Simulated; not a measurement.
## Band-structure calculation, with input and output: BaCu₁₃ (part 2 of 2)

The same run, continued: BaCu₁₃ (Fm-3c, 28 atoms in the cell); DFT PBE, scalar-relativistic, plane waves, PAW, no spin polarisation; cutoff 420 eV, 6×6×6 k-mesh, Gaussian smearing of 0.1 eV. The structure derives from a Materials Project entry.

## What the program printed, continued
```
  k-point 1: bands = ["-98.5311", "-98.5311", "-98.1722", "-98.1681", "-98.1674", "-98.1674", "-98.1657", "-98.1657", "-98.1653", "-98.1653", ... 117 levels left out ..., "9.9035", "9.9375", "9.9375", "10.0404", "10.0495", "10.1248", "10.1248", "10.4691", "10.5175", "10.5818", "10.5818", "10.6331", "10.6737", "10.6774", "10.6774", "10.7455", "10.7455", "10.7588", "10.8583", "10.8583", "10.8590", "10.9023", "10.9319", "10.9319", "10.9634", "10.9674", "10.9674", "10.9728", "10.9728",
      "10.9977", "10.9977", "11.0272", "11.0307", "11.0307", "11.0328", "11.0329", "11.0444", "11.0727", "11.0727", "11.0923", "11.0923", "11.2096", "11.2141", "11.2229", "11.2229", "11.2697", "11.2816", "11.2816", "11.3635", "11.3635", "11.4013", "11.4028", "11.4028", "11.4797", "11.4797", "11.4931", "11.5491", "11.5859", "11.5859", "11.6220", "11.6271", "11.6271", "11.6764", "11.7209", "11.7209", "11.7482", "11.7482", "11.7575", "11.7837",
      "11.8175", "11.8175", "11.8493", "11.8643", "11.8643", "11.8940", "11.8940", "11.9154", "11.9427", "11.9427", "11.9445", "11.9729", "11.9729", "11.9929", "12.0018", "12.0018", "12.0966", "12.0966", "12.2206", "12.2269", "12.2269", "12.2461", "12.2706", "12.2706", "12.3315", "12.3315", "12.3330", "12.3444", "12.3661", "12.3661", "12.4540", "12.4544", "12.4544", "12.5391", "12.5404", "12.5404", "12.5615", "12.5731", "12.5833", "12.5833",
      "12.6009", "12.6009", "12.6167", "12.6352", "12.6352", "12.6854", "12.6854", "12.7045", "12.7045", "12.7111", "12.7966", "12.8001", "12.8001", "12.8768", "12.9192", "13.0180", "13.0180", "13.3415", "13.3415", "14.0230", "14.1837", "14.5746", "14.5746", "15.0604", "15.1968", "15.1968", "15.8319", "16.0554", "16.0554", "16.5374", "16.8380", "16.8380", "17.2632", "17.5472", "17.5472", "17.5770", "17.5770", "18.0295", "18.4948", "18.4948",
      "19.0953", "19.1155", "19.1155", "19.4878", "19.5107", "19.5107", "19.5934", "20.3929", "20.4810", "20.4810", "20.5643", "20.5643", "20.7562", "20.9240", "20.9240", "20.9387", "21.0855", "21.3843", "21.3843", "21.4790", "22.1172", "22.3734", "22.3734", "22.5588", "22.5588", "22.9169", "22.9169", "22.9880", "23.0423", "23.0745", "23.0745", "23.1545", "23.2078", "23.6002", "23.6317", "23.6317", "23.6397", "23.7807", "23.7807", "24.3644",
      "24.3677", "24.4904", "24.4904", "24.5843", "24.5843", "24.9854", "25.1840", "25.1840", "25.6960", "25.6960", "25.8558"]
  k-point 2: bands = ["-98.5311", "-98.5311", "-98.1715", "-98.1693", "-98.1673", "-98.1673", "-98.1664", "-98.1664", "-98.1647", "-98.1647", ... 117 levels left out ..., "9.8520", "9.8520", "9.9289", "10.0621", "10.0746", "10.2473", "10.2473", "10.4899", "10.5368", "10.5368", "10.5673", "10.6665", "10.6665", "10.6725", "10.7277", "10.7358", "10.7724", "10.7724", "10.7964", "10.8126", "10.8126", "10.8788", "10.8788", "10.8974", "10.9095", "10.9170", "10.9175", "10.9175", "10.9379",
      "10.9379", "10.9669", "10.9669", "10.9874", "11.0379", "11.0427", "11.0427", "11.0474", "11.0474", "11.0491", "11.1399", "11.1407", "11.1407", "11.1510", "11.2398", "11.2398", "11.2809", "11.2945", "11.2945", "11.3482", "11.3482", "11.3708", "11.4000", "11.4000", "11.5386", "11.5386", "11.5982", "11.5982", "11.6248", "11.6409", "11.6614", "11.6614", "11.6918", "11.6918", "11.7107", "11.7107", "11.7378", "11.7378", "11.7477", "11.8272",
      "11.8500", "11.8500", "11.8817", "11.8817", "11.9074", "11.9074", "11.9112", "11.9120", "11.9718", "11.9718", "12.0009", "12.0009", "12.0271", "12.0271", "12.0294", "12.0382", "12.0855", "12.0855", "12.2036", "12.2160", "12.2160", "12.2495", "12.2563", "12.2568", "12.2568", "12.3277", "12.3277", "12.3496", "12.3896", "12.4048", "12.4048", "12.4456", "12.4814", "12.4814", "12.5063", "12.5283", "12.5314", "12.5314", "12.5523", "12.5614",
      "12.5614", "12.5973", "12.5973", "12.6354", "12.6354", "12.6433", "12.6643", "12.6643", "12.6900", "12.7070", "12.7070", "12.7243", "12.7411", "12.7411", "13.1184", "13.1184", "13.2180", "13.6942", "13.6942", "14.0589", "14.0589", "14.5154", "14.8733", "14.9974", "15.3962", "15.3962", "15.5627", "15.5627", "15.8791", "16.0034", "16.2538", "16.2538", "16.6737", "17.2356", "17.4801", "17.4801", "17.5900", "17.5900", "19.0570", "19.0570",
      "19.1514", "19.1947", "19.1947", "19.3007", "19.8284", "19.8284", "20.1506", "20.4471", "20.6297", "20.6297", "20.7852", "20.8926", "21.0251", "21.0251", "21.4992", "21.4992", "21.6663", "21.6663", "21.8202", "21.9276", "22.4150", "22.4150", "22.4936", "22.6417", "22.6417", "22.8475", "22.9055", "22.9055", "22.9404", "23.1049", "23.1049", "23.1530", "23.1891", "23.5666", "23.5666", "23.5964", "23.6056", "23.6315", "23.6315", "23.8330",
      "23.8330", "23.8574", "24.3399", "24.3399", "24.4342", "24.6949", "24.6949", "25.1513", "25.2020", "25.3256", "25.5199"]
  k-point 15: bands = ["-98.5311", "-98.5311", "-98.1700", "-98.1693", "-98.1693", "-98.1688", "-98.1666", "-98.1652", "-98.1651", "-98.1642", ... 117 levels left out ..., "9.8310", "9.9325", "10.0103", "10.1469", "10.2363", "10.3097", "10.3955", "10.4381", "10.4950", "10.5235", "10.5796", "10.6040", "10.6139", "10.6794", "10.7061", "10.7203", "10.7274", "10.7295", "10.7485", "10.7544", "10.7674", "10.7952", "10.8233", "10.8443", "10.8580", "10.8582", "10.8636", "10.9076", "10.9278",
      "10.9327", "10.9542", "10.9735", "10.9765", "10.9887", "10.9965", "11.0058", "11.0147", "11.0542", "11.0724", "11.0848", "11.1057", "11.1612", "11.1835", "11.1942", "11.2346", "11.3050", "11.3067", "11.3190", "11.3976", "11.4036", "11.4414", "11.4500", "11.4790", "11.4902", "11.5046", "11.5347", "11.5396", "11.6915", "11.7096", "11.7218", "11.7361", "11.7441", "11.7614", "11.7768", "11.7840", "11.8072", "11.8083", "11.8214", "11.8398",
      "11.8409", "11.8766", "11.8881", "11.8967", "11.9326", "11.9417", "11.9522", "11.9646", "11.9852", "11.9880", "11.9993", "12.0263", "12.0616", "12.0776", "12.1005", "12.1158", "12.1256", "12.1270", "12.1274", "12.1461", "12.1977", "12.2059", "12.2139", "12.2149", "12.2355", "12.2401", "12.2402", "12.2822", "12.2922", "12.3200", "12.3227", "12.3733", "12.4200", "12.4624", "12.4839", "12.5027", "12.5104", "12.5279", "12.5412", "12.5852",
      "12.5958", "12.5985", "12.6040", "12.6200", "12.6644", "12.6656", "12.6706", "12.6727", "12.6887", "12.6912", "12.7131", "12.7268", "12.7870", "13.1121", "13.3609", "13.4004", "13.5662", "13.6556", "13.8440", "14.0855", "14.2415", "14.3011", "14.3117", "14.6265", "14.8270", "15.2323", "15.2510", "15.2990", "15.9621", "15.9624", "15.9730", "16.0265", "16.0530", "16.2071", "17.9526", "18.0357", "18.4651", "18.6057", "18.6145", "18.7547",
      "19.3885", "19.3914", "19.4660", "19.4820", "19.9977", "19.9992", "20.4813", "20.5738", "20.6326", "20.9170", "21.0336", "21.0480", "21.1146", "21.3600", "21.3616", "21.5486", "21.6264", "21.7526", "22.1173", "22.1341", "22.2442", "22.3180", "22.3399", "22.3857", "22.4825", "22.6367", "22.7289", "22.8334", "22.8663", "22.9046", "23.2287", "23.2669", "23.2696", "23.4045", "23.4663", "23.6583", "23.6769", "23.6894", "23.8955", "23.9320",
      "23.9543", "23.9846", "24.0254", "24.6353", "24.7428", "24.8374", "25.0809", "25.0888", "25.1080", "25.2280", "25.3291"]
--- Löwdin populations: 28 sites ---
  site symbol       q [e]
     0     Ba      8.7060
     1     Ba      8.7060
     2     Cu     18.8169
     3     Cu     18.8169
     4     Cu     18.9497
     5     Cu     18.9497
     6     Cu     18.9497
     7     Cu     18.9497
     8     Cu     18.9497
     9     Cu     18.9497
    10     Cu     18.9497
    11     Cu     18.9497
    12     Cu     18.9497
    13     Cu     18.9497
    14     Cu     18.9497
    15     Cu     18.9497
    16     Cu     18.9497
    17     Cu     18.9497
    18     Cu     18.9497
    19     Cu     18.9497
    20     Cu     18.9497
    21     Cu     18.9497
    22     Cu     18.9497
    23     Cu     18.9497
    24     Cu     18.9497
    25     Cu     18.9497
    26     Cu     18.9497
    27     Cu     18.9497
  spilling = 0.008097 (of n_electrons = 514.000000)
```

## File populations.tsv
```
# site	symbol	l	j	q
# orbitals = lowdin
# n_electrons = 514.000000
# spilling = 0.008097
0	Ba	0_5S	-	1.969538
0	Ba	0_6S	-	0.750450
0	Ba	1_5P	-	5.986020
1	Ba	0_5S	-	1.969538
1	Ba	0_6S	-	0.750450
1	Ba	1_5P	-	5.986020
2	Cu	0_3S	-	1.995613
2	Cu	0_4S	-	1.033633
2	Cu	1_3P	-	5.999167
2	Cu	2_3D	-	9.788445
3	Cu	0_3S	-	1.995613
3	Cu	0_4S	-	1.033633
3	Cu	1_3P	-	5.999167
3	Cu	2_3D	-	9.788445
4	Cu	0_3S	-	1.996683
4	Cu	0_4S	-	1.140142
4	Cu	1_3P	-	5.999175
4	Cu	2_3D	-	9.813689
5	Cu	0_3S	-	1.996683
5	Cu	0_4S	-	1.140142
5	Cu	1_3P	-	5.999175
5	Cu	2_3D	-	9.813689
6	Cu	0_3S	-	1.996683
6	Cu	0_4S	-	1.140142
6	Cu	1_3P	-	5.999175
6	Cu	2_3D	-	9.813689
7	Cu	0_3S	-	1.996683
7	Cu	0_4S	-	1.140142
7	Cu	1_3P	-	5.999175
7	Cu	2_3D	-	9.813689
8	Cu	0_3S	-	1.996683
8	Cu	0_4S	-	1.140142
8	Cu	1_3P	-	5.999175
8	Cu	2_3D	-	9.813689
9	Cu	0_3S	-	1.996683
9	Cu	0_4S	-	1.140142
9	Cu	1_3P	-	5.999175
9	Cu	2_3D	-	9.813689
10	Cu	0_3S	-	1.996683
10	Cu	0_4S	-	1.140142
10	Cu	1_3P	-	5.999175
10	Cu	2_3D	-	9.813689
11	Cu	0_3S	-	1.996683
11	Cu	0_4S	-	1.140142
11	Cu	1_3P	-	5.999175
11	Cu	2_3D	-	9.813689
12	Cu	0_3S	-	1.996683
12	Cu	0_4S	-	1.140142
12	Cu	1_3P	-	5.999175
12	Cu	2_3D	-	9.813689
13	Cu	0_3S	-	1.996683
13	Cu	0_4S	-	1.140142
13	Cu	1_3P	-	5.999175
13	Cu	2_3D	-	9.813689
14	Cu	0_3S	-	1.996683
14	Cu	0_4S	-	1.140142
14	Cu	1_3P	-	5.999175
14	Cu	2_3D	-	9.813689
15	Cu	0_3S	-	1.996683
15	Cu	0_4S	-	1.140142
15	Cu	1_3P	-	5.999175
15	Cu	2_3D	-	9.813689
16	Cu	0_3S	-	1.996683
16	Cu	0_4S	-	1.140142
16	Cu	1_3P	-	5.999175
16	Cu	2_3D	-	9.813689
17	Cu	0_3S	-	1.996683
17	Cu	0_4S	-	1.140142
17	Cu	1_3P	-	5.999175
17	Cu	2_3D	-	9.813689
18	Cu	0_3S	-	1.996683
18	Cu	0_4S	-	1.140142
18	Cu	1_3P	-	5.999175
18	Cu	2_3D	-	9.813689
19	Cu	0_3S	-	1.996683
19	Cu	0_4S	-	1.140142
19	Cu	1_3P	-	5.999175
19	Cu	2_3D	-	9.813689
20	Cu	0_3S	-	1.996683
20	Cu	0_4S	-	1.140142
20	Cu	1_3P	-	5.999175
20	Cu	2_3D	-	9.813689
21	Cu	0_3S	-	1.996683
21	Cu	0_4S	-	1.140142
21	Cu	1_3P	-	5.999175
21	Cu	2_3D	-	9.813689
22	Cu	0_3S	-	1.996683
22	Cu	0_4S	-	1.140142
22	Cu	1_3P	-	5.999175
22	Cu	2_3D	-	9.813689
23	Cu	0_3S	-	1.996683
23	Cu	0_4S	-	1.140142
23	Cu	1_3P	-	5.999175
23	Cu	2_3D	-	9.813689
24	Cu	0_3S	-	1.996683
24	Cu	0_4S	-	1.140142
24	Cu	1_3P	-	5.999175
24	Cu	2_3D	-	9.813689
25	Cu	0_3S	-	1.996683
25	Cu	0_4S	-	1.140142
25	Cu	1_3P	-	5.999175
25	Cu	2_3D	-	9.813689
26	Cu	0_3S	-	1.996683
26	Cu	0_4S	-	1.140142
26	Cu	1_3P	-	5.999175
26	Cu	2_3D	-	9.813689
27	Cu	0_3S	-	1.996683
27	Cu	0_4S	-	1.140142
27	Cu	1_3P	-	5.999175
27	Cu	2_3D	-	9.813689
```

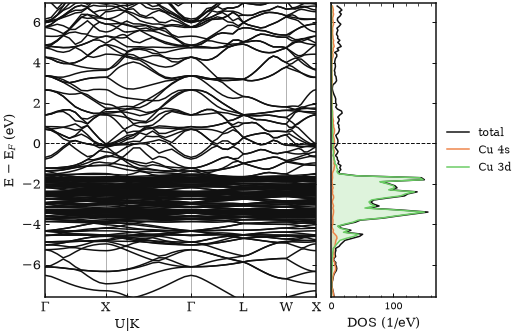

Band structure along Γ–X–U|K–Γ–L–W–X and density of states (projected on Löwdin-orthogonalised atomic shells), with energies from the Fermi level. Bands cross the Fermi level: a metal at this level of theory.

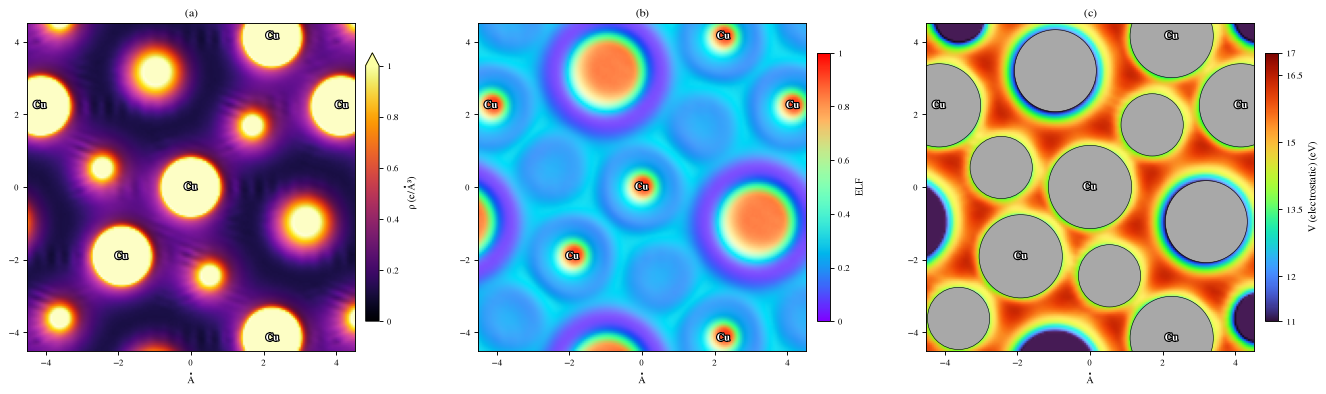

(a) valence pseudo-density; (b) ELF; (c) electrostatic potential energy of an electron on the (110) plane of the calculation cell. Grey discs, where drawn, cover atomic cores. The section cuts through Cu sites. Cu–Cu (2.70 Å): ρ is about 0.22 e/Å³ halfway; the ELF is about 0.20 at the midpoint (no localised pair between them). Away from the nuclei the density in this plane falls to 0.07 e/Å³ at its lowest. The strong features right at Cu lie inside the PAW spheres (semicore, d or f shells) and say nothing about bonding. Outside the cores the potential energy rises away from the atoms and is highest about 1.7 Å from the nearest atoms; outside the discs it spans about 5 eV, and its zero is arbitrary. In a PAW calculation such maps are meaningful between the atoms, not at the nuclei.

## Key numbers

```tsv
quantity	value
outcome	converged
space group (tolerance 0.01 Å)	Fm-3c (226)
electrons treated	514
free energy	−184154.2544 eV
Fermi energy	14.368 eV
gap on the k-point mesh	none (metallic)
pressure	−0.03 GPa
largest force (length of the vector)	under 0.001 eV/Å
wall time	6.3 min (CPU time 25 min)
peak memory	6 GiB
```

Hardware: 4 threads of Arm Neoverse V1. The host was shared with other jobs. The program was a development build.
